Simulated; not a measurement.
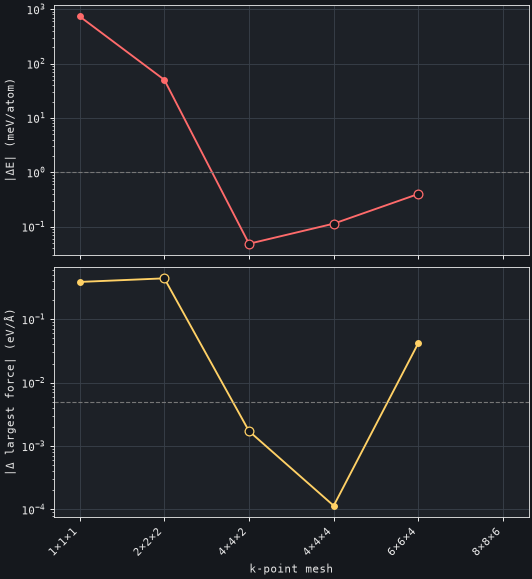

Convergence test: the k-point mesh is varied and all else is held.
Ti4O5 (P1, 9 atoms in the cell); DFT PBE, scalar-relativistic, plane waves, PAW; cutoff 420 eV, Gaussian smearing of 0.1 eV.
ΔE is the free energy less its value at the densest setting, 8×8×6.
Dashed lines or grey bands mark the tolerance: 1 meV/atom and 0.005 eV/Å.
On logarithmic panels, open markers lie below the reference value and filled ones above.
The atoms sit off their equilibrium sites.

**What is enough for the free energy to 1 meV/atom?**

The free energy is within 1 meV/atom of the densest setting's value from 4×4×2 on. It is off by 740 meV/atom at 1×1×1 and 50 meV/atom at 2×2×2. The system is metallic at this level.

**And the largest force, to 0.005 eV/Å?**

The largest force at the last setting but one, 6×6×4, is still more than 0.005 eV/Å from the densest setting's value, so the scan doesn't show it converged. The closer agreement at 4×4×2 and 4×4×4 is by chance. It is off by 0.39 eV/Å at 1×1×1, 0.44 eV/Å at 2×2×2, 0.0017 eV/Å at 4×4×2 and 0.042 eV/Å at 6×6×4.

Run times: 6 timed runs behind this (PBE single point; inputs of 9 atoms) took 1.1 to 49 s of wall time each (median 5.4 s), on 2 threads of Intel Xeon at 2.7 GHz. The hosts were shared, so the times are rough. The program was a development build.
